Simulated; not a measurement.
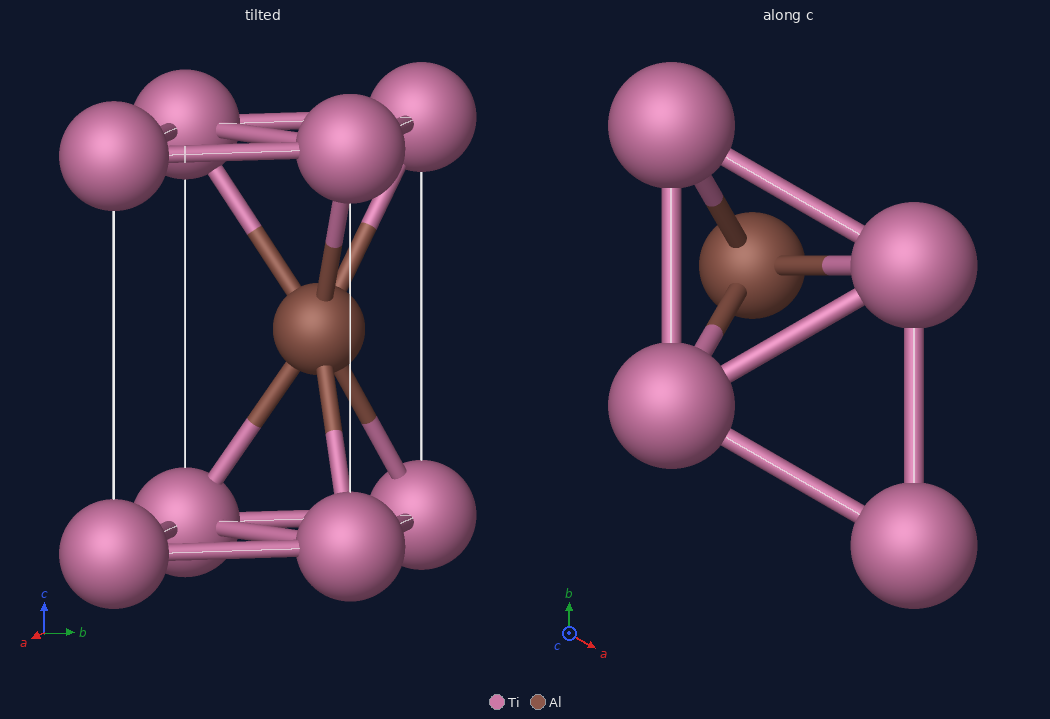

The crystal in a ball-and-stick representation, seen slightly off an axis and along the c axis. Lines trace the edges of the conventional unit cell.

TiAl, space group P-6m2 (No. 187), a = 2.81 Å, b = 2.81 Å, c = 4.65 Å, α = 90.00°, β = 90.00°, γ = 120.00°.

Setup: unnamed code, DFT PBE, scalar-relativistic, plane waves, PAW; cutoff 420 eV, the zone sampled with 18×18×10 points, Gaussian smearing of 0.1 eV, no spin polarisation.

Is it conducting or gapped at this level?

Answer. No gap: in this calculation bands cross the Fermi level.

Which way would the volume go on relaxing?

Answer. The computed pressure is 5.8 GPa (compressed: it would expand). The stress isn't hydrostatic: its largest component is 6.9 GPa in size.

The structure comes from a structure listed in the Materials Project. The cell was then strained or its atoms displaced on purpose. The program was used for an electronic-structure calculation on it.

At this level of theory the cell isn't at rest (compressed, at 6 GPa), so its distances can differ from those at equilibrium, the more so the softer the solid.

Timing: the PBE single point behind this (2 atoms in its input) took 5.2 s of wall time on one thread (processor not recorded). The program was a development build.
